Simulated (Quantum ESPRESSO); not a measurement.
# GaAs: single-point calculation (part 2 of 2)

GaAs (4 atoms in the cell); Kohn-Sham DFT of a periodic cell, vdW-DF-cx0, SG15 PBE 1.2, no spin polarisation (Quantum ESPRESSO 7.5); cutoff 952.4 eV, 4×4×1 k-mesh, fixed occupations. The structure derives from a Materials Project entry. The volume is scaled by 0.96.

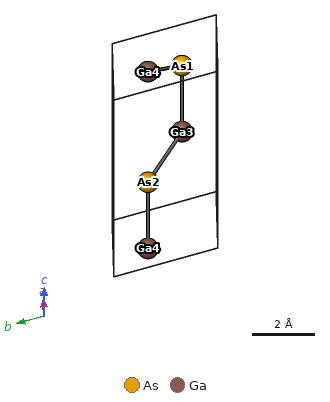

Fig. 1: The input geometry (ball-and-stick view of the cell of the calculation, seen at an oblique angle; atoms are numbered from 1 in the order of the input).

### Output, continued
```
     iteration #  1     ecut=    70.00 Ry     beta= 0.50
     Davidson diagonalization with overlap
     ethr =  9.41E-06,  avg # of iterations =  2.0

     Threshold (ethr) on eigenvalues was too large:
     Diagonalizing with lowered threshold

     Davidson diagonalization with overlap
     ethr =  5.95E-08,  avg # of iterations =  2.5

     End of self-consistent calculation

          k = 0.0000 0.0000 0.0000 (  5769 PWs)   bands (ev):

    -9.1337  -9.0053  -9.0053  -8.9996  -8.9840  -8.9840  -8.9015  -8.9015
    -8.8868  -8.8868  -7.5683  -5.4123  -0.7536   5.2477   5.2477   6.7008
     6.7008   6.7146   9.2010   9.2047  11.7849  11.7855

          k = 0.0000 0.2887 0.0000 (  5833 PWs)   bands (ev):

    -9.1585  -9.0751  -8.9944  -8.9934  -8.9681  -8.9611  -8.9131  -8.9097
    -8.9002  -8.8941  -6.8385  -4.8722  -0.5350   2.4267   3.1019   4.2802
     5.6663   5.9459  10.0750  10.9478  12.5683  12.8251

          k = 0.0000-0.5774 0.0000 (  5832 PWs)   bands (ev):

    -9.1771  -9.1462  -8.9792  -8.9713  -8.9458  -8.9371  -8.9137  -8.8986
    -8.8785  -8.8683  -5.5199  -4.5432  -0.8687   0.3663   2.1793   3.5921
     4.1268   5.3259   9.6128  10.8346  12.1756  12.9785

          k = 0.2500 0.4330 0.0000 (  5830 PWs)   bands (ev):

    -9.1700  -9.1410  -8.9859  -8.9700  -8.9542  -8.9511  -8.9160  -8.9154
    -8.8931  -8.8860  -5.6310  -4.4228  -0.7076   0.8224   2.3003   2.4992
     4.2201   4.3543  10.9045  12.4826  12.8595  13.2838

     highest occupied, lowest unoccupied level (ev):     6.7146    9.2010

!    total energy              =    -286.45969006 Ry
     estimated scf accuracy    <       0.00002565 Ry

     convergence has been achieved in   1 iterations

     Using ACE for calculation of exact exchange
     ACE projected onto    22 (nbndproj) and applied to    22 (nbnd) bands

     total energy              =    -286.45972040 Ry
     Harris-Foulkes estimate   =    -286.45973828 Ry
     est. exchange err (dexx)  =       0.00003034 Ry
     - averaged Fock potential =      16.39078904 Ry
     + Fock energy (ACE)       =      -8.19678676 Ry

     scf convergence threshold =          3.0E-06 Ry

     EXX: now go back to refine exchange calculation

     Self-consistent Calculation

     iteration #  1     ecut=    70.00 Ry     beta= 0.50
     Davidson diagonalization with overlap
     ethr =  5.95E-08,  avg # of iterations =  3.0

     total energy              =    -286.45972874 Ry
     estimated scf accuracy    <       0.00000553 Ry

     iteration #  2     ecut=    70.00 Ry     beta= 0.50
     Davidson diagonalization with overlap
     ethr =  1.54E-08,  avg # of iterations =  2.0

     End of self-consistent calculation

          k = 0.0000 0.0000 0.0000 (  5769 PWs)   bands (ev):

    -9.1005  -8.9707  -8.9707  -8.9643  -8.9494  -8.9494  -8.8665  -8.8665
    -8.8516  -8.8516  -7.5650  -5.4071  -0.7467   5.2498   5.2498   6.7030
     6.7030   6.7165   9.2092   9.2143  11.7923  11.7927

          k = 0.0000 0.2887 0.0000 (  5833 PWs)   bands (ev):

    -9.1254  -9.0418  -8.9592  -8.9586  -8.9333  -8.9261  -8.8781  -8.8748
    -8.8652  -8.8590  -6.8330  -4.8669  -0.5279   2.4311   3.1084   4.2835
     5.6693   5.9489  10.0813  10.9558  12.5735  12.8310

          k = 0.0000-0.5774 0.0000 (  5832 PWs)   bands (ev):

    -9.1444  -9.1136  -8.9444  -8.9361  -8.9109  -8.9018  -8.8789  -8.8638
    -8.8437  -8.8333  -5.5145  -4.5393  -0.8610   0.3720   2.1832   3.5954
     4.1301   5.3281   9.6185  10.8416  12.1788  12.9846

          k = 0.2500 0.4330 0.0000 (  5830 PWs)   bands (ev):

    -9.1371  -9.1081  -8.9510  -8.9347  -8.9189  -8.9163  -8.8812  -8.8805
    -8.8583  -8.8509  -5.6250  -4.4175  -0.6996   0.8292   2.3045   2.5026
     4.2238   4.3575  10.9084  12.4892  12.8644  13.2886

     highest occupied, lowest unoccupied level (ev):     6.7165    9.2092

!    total energy              =    -286.45972966 Ry
     estimated scf accuracy    <       0.00000015 Ry

     convergence has been achieved in   2 iterations

     Using ACE for calculation of exact exchange
     ACE projected onto    22 (nbndproj) and applied to    22 (nbnd) bands

     total energy              =    -286.45973158 Ry
     Harris-Foulkes estimate   =    -286.45973167 Ry
     est. exchange err (dexx)  =       0.00000191 Ry
     - averaged Fock potential =      16.39305201 Ry
     + Fock energy (ACE)       =      -8.19626716 Ry

     scf convergence threshold =          1.9E-07 Ry

     EXX: now go back to refine exchange calculation

     Self-consistent Calculation

     iteration #  1     ecut=    70.00 Ry     beta= 0.50
     Davidson diagonalization with overlap
     ethr =  1.54E-08,  avg # of iterations =  2.2

     Threshold (ethr) on eigenvalues was too large:
     Diagonalizing with lowered threshold

     Davidson diagonalization with overlap
     ethr =  8.28E-11,  avg # of iterations =  3.5

     End of self-consistent calculation

          k = 0.0000 0.0000 0.0000 (  5769 PWs)   bands (ev):

    -9.1029  -8.9732  -8.9732  -8.9669  -8.9520  -8.9520  -8.8691  -8.8691
    -8.8542  -8.8542  -7.5654  -5.4077  -0.7467   5.2490   5.2490   6.7023
     6.7023   6.7156   9.2093   9.2145  11.7923  11.7925

          k = 0.0000 0.2887 0.0000 (  5833 PWs)   bands (ev):

    -9.1278  -9.0442  -8.9618  -8.9611  -8.9359  -8.9287  -8.8807  -8.8774
    -8.8678  -8.8616  -6.8333  -4.8673  -0.5281   2.4310   3.1082   4.2831
     5.6685   5.9484  10.0815  10.9560  12.5734  12.8308

          k = 0.0000-0.5774 0.0000 (  5832 PWs)   bands (ev):

    -9.1468  -9.1161  -8.9470  -8.9387  -8.9136  -8.9044  -8.8815  -8.8664
    -8.8464  -8.8360  -5.5150  -4.5398  -0.8613   0.3716   2.1829   3.5951
     4.1295   5.3274   9.6188  10.8418  12.1789  12.9847

          k = 0.2500 0.4330 0.0000 (  5830 PWs)   bands (ev):

    -9.1395  -9.1105  -8.9535  -8.9373  -8.9215  -8.9189  -8.8838  -8.8831
    -8.8609  -8.8536  -5.6253  -4.4180  -0.6997   0.8290   2.3043   2.5022
     4.2234   4.3568  10.9087  12.4894  12.8641  13.2883

     highest occupied, lowest unoccupied level (ev):     6.7156    9.2093

!    total energy              =    -286.45973209 Ry
     estimated scf accuracy    <       0.00000004 Ry

     convergence has been achieved in   1 iterations

     Using ACE for calculation of exact exchange
     ACE projected onto    22 (nbndproj) and applied to    22 (nbnd) bands

     total energy              =    -286.45973227 Ry
     Harris-Foulkes estimate   =    -286.45973229 Ry
     est. exchange err (dexx)  =       0.00000019 Ry
     - averaged Fock potential =      16.39264662 Ry
     + Fock energy (ACE)       =      -8.19637964 Ry

     scf convergence threshold =          1.0E-07 Ry

     EXX: now go back to refine exchange calculation

     Self-consistent Calculation

     iteration #  1     ecut=    70.00 Ry     beta= 0.50
     Davidson diagonalization with overlap
     ethr =  8.28E-11,  avg # of iterations =  4.0

     End of self-consistent calculation

          k = 0.0000 0.0000 0.0000 (  5769 PWs)   bands (ev):

    -9.1014  -8.9718  -8.9718  -8.9653  -8.9505  -8.9505  -8.8676  -8.8676
    -8.8527  -8.8527  -7.5653  -5.4074  -0.7465   5.2491   5.2491   6.7025
     6.7025   6.7158   9.2096   9.2148  11.7926  11.7927

          k = 0.0000 0.2887 0.0000 (  5833 PWs)   bands (ev):

    -9.1264  -9.0428  -8.9602  -8.9597  -8.9344  -8.9272  -8.8792  -8.8759
    -8.8663  -8.8601  -6.8330  -4.8671  -0.5278   2.4312   3.1085   4.2832
     5.6686   5.9486  10.0817  10.9564  12.5735  12.8310

          k = 0.0000-0.5774 0.0000 (  5832 PWs)   bands (ev):

    -9.1455  -9.1147  -8.9455  -8.9372  -8.9121  -8.9029  -8.8800  -8.8650
    -8.8449  -8.8345  -5.5147  -4.5396  -0.8610   0.3718   2.1831   3.5952
     4.1296   5.3275   9.6190  10.8422  12.1791  12.9849

          k = 0.2500 0.4330 0.0000 (  5830 PWs)   bands (ev):

    -9.1381  -9.1091  -8.9520  -8.9357  -8.9200  -8.9174  -8.8823  -8.8816
    -8.8594  -8.8521  -5.6250  -4.4177  -0.6994   0.8293   2.3045   2.5024
     4.2236   4.3569  10.9089  12.4897  12.8644  13.2884

     highest occupied, lowest unoccupied level (ev):     6.7158    9.2096

!    total energy              =    -286.45973234 Ry
     estimated scf accuracy    <          5.2E-09 Ry

     convergence has been achieved in   1 iterations

     Using ACE for calculation of exact exchange
     ACE projected onto    22 (nbndproj) and applied to    22 (nbnd) bands

!!   total energy              =    -286.45973237 Ry
     Harris-Foulkes estimate   =    -286.45973237 Ry
     est. exchange err (dexx)  =       0.00000003 Ry
     - averaged Fock potential =      16.39273620 Ry
     + Fock energy (ACE)       =      -8.19635659 Ry

     EXX self-consistency reached

     Forces acting on atoms (cartesian axes, Ry/au):

     atom    1 type  1   force =     0.00000000    0.00000000    0.00372464
     atom    2 type  1   force =     0.00000000    0.00000000    0.00372464
     atom    3 type  2   force =     0.00000000   -0.00000000   -0.00372464
     atom    4 type  2   force =     0.00000000    0.00000000   -0.00372464

     Total force =     0.007449     Total SCF correction =     0.000153

     Computing stress (Cartesian axis) and pressure

          total   stress  (Ry/bohr**3)                   (kbar)     P=      -63.72
  -0.00013583   0.00000000  -0.00000000          -19.98        0.00       -0.00
   0.00000000  -0.00013583  -0.00000000            0.00      -19.98       -0.00
   0.00000000   0.00000000  -0.00102783            0.00        0.00     -151.20

=------------------------------------------------------------------------------=
   JOB DONE.
=------------------------------------------------------------------------------=
```

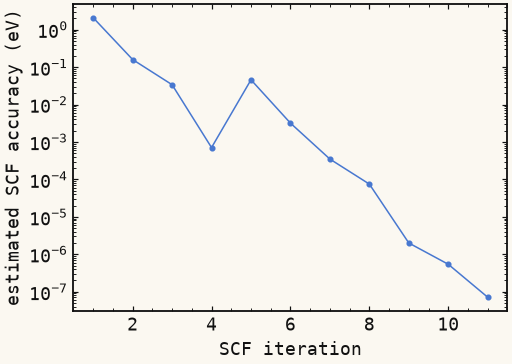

Fig. 2: Convergence of the self-consistent field: estimated SCF accuracy against the iteration. The field takes 11 iterations in all.

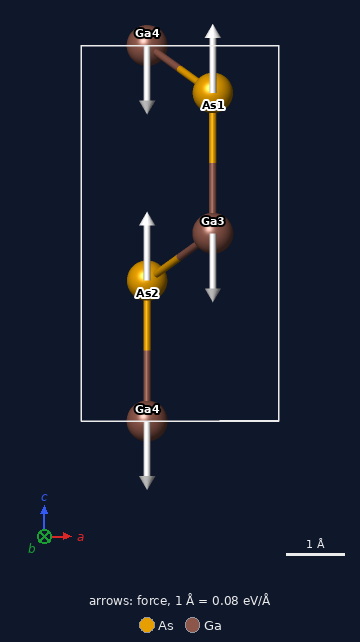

Fig. 3: Forces on the atoms as white arrows (ball-and-stick view of the cell of the calculation, along the b axis; atoms are numbered from 1 in the order of the input). The largest act on As1, As2 (0.10 eV/Å); Ga3, Ga4 (0.10 eV/Å). 

This output came from the following input.

### Input
```
&CONTROL
  calculation = 'scf'
  prefix = 'pwscf'
  outdir = './tmp'
  pseudo_dir = './pseudo'
  tprnfor = .true.
  tstress = .true.
  disk_io = 'nowf'
/
&SYSTEM
  ibrav = 0
  nat = 4
  ntyp = 2
  ecutwfc = 70
  nbnd = 22
  input_dft = 'vdw-df-cx0'
  occupations = 'fixed'
  nqx1 = 2
  nqx2 = 2
  nqx3 = 1
  ecutfock = 140
/
&ELECTRONS
  conv_thr = 1d-07
  electron_maxstep = 120
  mixing_beta = 0.5
  adaptive_thr = .true.
/
ATOMIC_SPECIES
As    74.9216 As_ONCV_PBE-1.2.upf
Ga    69.7230 Ga_ONCV_PBE-1.2.upf
CELL_PARAMETERS angstrom
   3.9396163884    0.0000000000    0.0000000000
  -1.9698081942    3.4118078735    0.0000000000
   0.0000000000    0.0000000000    6.4970968029
ATOMIC_POSITIONS crystal
As     0.6666666667    0.3333333333    0.8740159000
As     0.3333333333    0.6666666667    0.3740159000
Ga     0.6666666667    0.3333333333    0.4999841000
Ga     0.3333333333    0.6666666667    0.9999841000
K_POINTS automatic
4 4 1 0 0 0
```

Launched with:
```bash
OMP_NUM_THREADS=1 mpirun -n 2 pw.x -in pw.in > pw.out
```

### Summary

```csv
quantity,value
outcome,converged
space group (tolerance 0.01 Å),P6₃mc (186)
electrons treated,36
free energy,−3897.4832 eV
gap on the k-point mesh,2.49 eV
pressure,−6.37 GPa
largest force (length of the vector),0.096 eV/Å
hardware,"2 threads of Arm Neoverse V2, 24 GiB of memory available, shared host"
wall time,59 s (CPU time 2 min)
peak memory,0.38 GiB
```

The record of the run, not the program, notes: potentials made for another functional; coarse mesh for exact exchange. Points of doubt noted for this run: coarse mesh; coarse mesh for exact exchange; potentials made for another functional. The k-point mesh is coarse for a cell of this size, so the results may not be converged.
